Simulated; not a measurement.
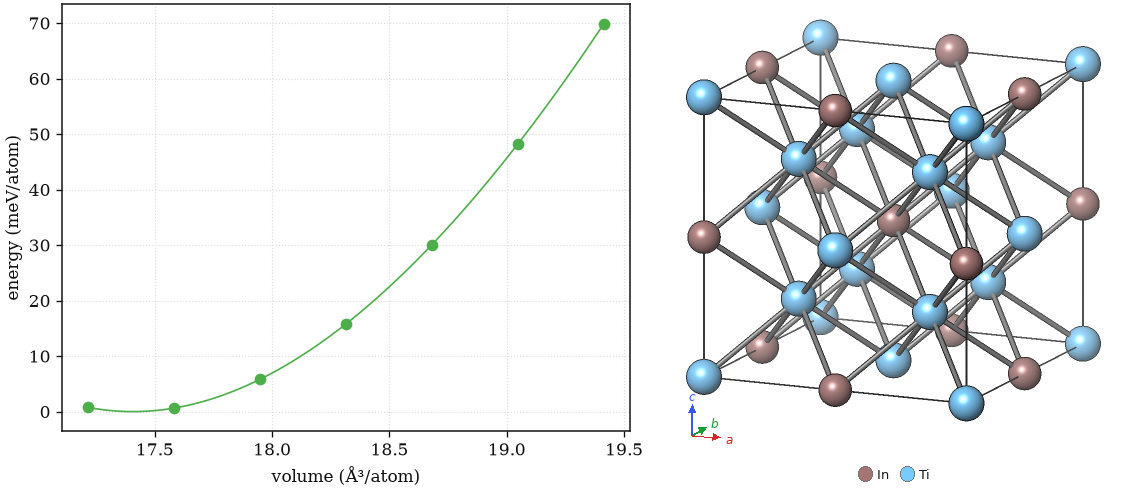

The plot gives the computed energy against volume for Ti₃In, space group Fm-3m (No. 225). The conventional cell is drawn beside the plot.

The given structure:
```xyz
4
Lattice="0.0000 3.3211 3.3211 3.3211 0.0000 3.3211 3.3211 3.3211 0.0000" Properties=species:S:1:pos:R:3 pbc="T T T"
In    3.3211    3.3211    3.3211
Ti    1.6605    1.6605    1.6605
Ti    0.0000    0.0000    0.0000
Ti    4.9816    4.9816    4.9816
```

Calculation: all-electron LAPW DFT, no spin polarisation; energies at scaled volumes of the given cell, shape and fractions fixed, counted from the fit's minimum, third-order Birch-Murnaghan fit. Level: PBEsol.

- k mesh: 7×7×7
- occupations: Fermi–Dirac
- smearing width: 0.05 eV
- potentials: all electron LAPW, scalar relativistic
- program settings: basis error eV/atom 0.001

This calculation gives: equilibrium volume 17.41 Å³/atom and bulk modulus 116 GPa.

Now In is replaced by Al on all its sites, which gives Ti₃Al in the same structure. Predict the effect.

The equilibrium volume falls from 17.41 to 16.16 Å³/atom (−7.2 %) and the bulk modulus rises from 116 to 120 GPa (+3.4 %).

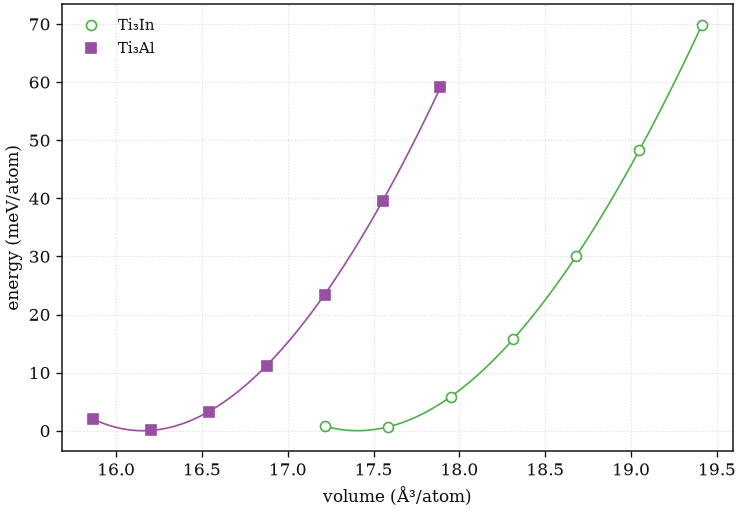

The two results together.

V0 and the bulk modulus come from third-order Birch–Murnaghan fits.

Of two timed runs behind this (PBEsol equation of state; inputs of 4 atoms), the shorter took 44 s of wall time and the longer 62 s, on 2 threads of Arm Neoverse V2 or Intel Xeon Platinum 8259CL (Skylake/Cascade Lake). The hosts were shared, and the program was a development build.
